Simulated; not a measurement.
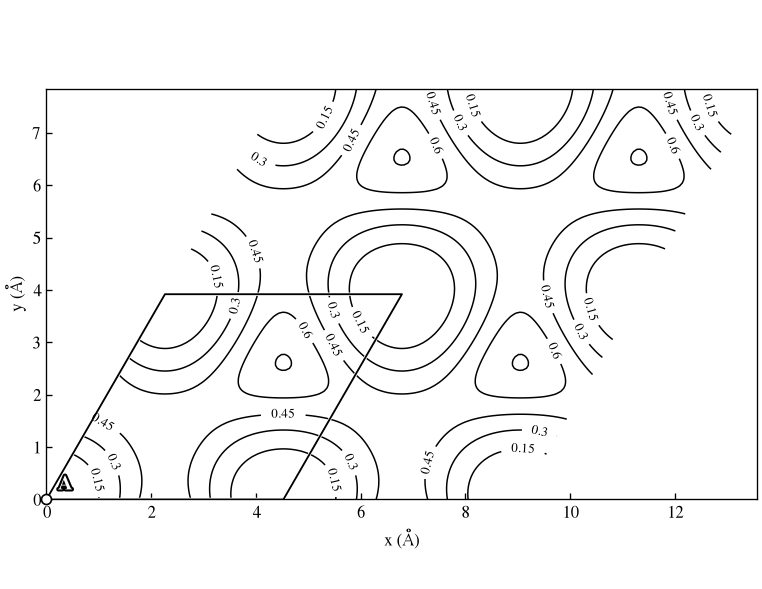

CdTe (P6_3mc, No. 186; 8 atoms in the cell). Gamma surface: rigid slide across a plane, one fault a cell; the plane is (0 0 1) of the conventional cell, and the faces at the cut hold Cd and Te. Places are given modulo a cell vector. The map is drawn in real space over the plane of the slide. Nothing is relaxed (rigid halves, spacing across the cut fixed). Grid: 9 × 9 points; 19 points were computed and 62 follow by symmetry. Energies: J/m², counted from the lowest grid point. Level of theory: DFT LDA, scalar-relativistic, plane waves, PAW. Settings: cutoff 420 eV, k-mesh 7×7×2 in the order of the run's cell vectors, gaussian smearing 0.05 eV, no spin polarisation.

The picture shows contour lines labelled in J/m², the outline of one cell of the 2 × 2 shown, the point A. Between grid points the surface is interpolated.

### Find the lowest pass out of the well at A.

The easiest path leads from the well at (0/9, 0/9) of the cell vectors to its copy one period on. Its highest point lies about 0.52 J/m² above the bottom of the first well on the interpolated surface, at (4/9, 1/9) of the cell vectors. The start is the relaxed structure and all else is held, so a fully relaxed path at this level can only be lower.

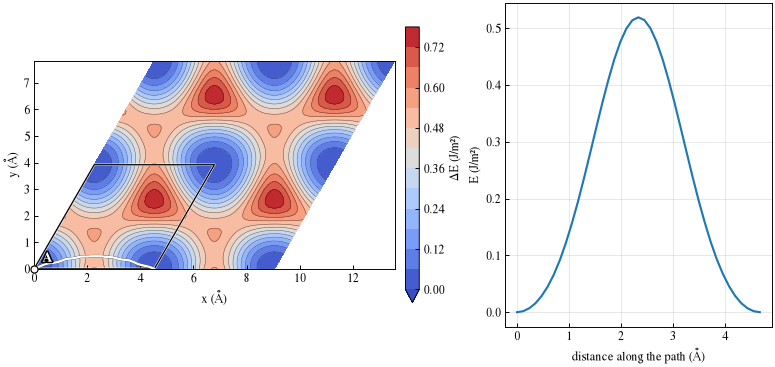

Drawn: filled contours, a line along the lowest path, the outline of one cell of the 2 × 2 shown, the energy along the path at the right. Between grid points the surface is interpolated.

PAW datasets: the set soft_1.

Timing: the run behind this (8 atoms in its input) took 15 min of wall time on 2 threads of Arm Neoverse V2. The command was `dft run input.yaml --threads 2 --pin off --max-ram 4096MiB --backend cpu --events-out ev --progress --plain --runs-dir out`. The host was shared, and the program was a development build.
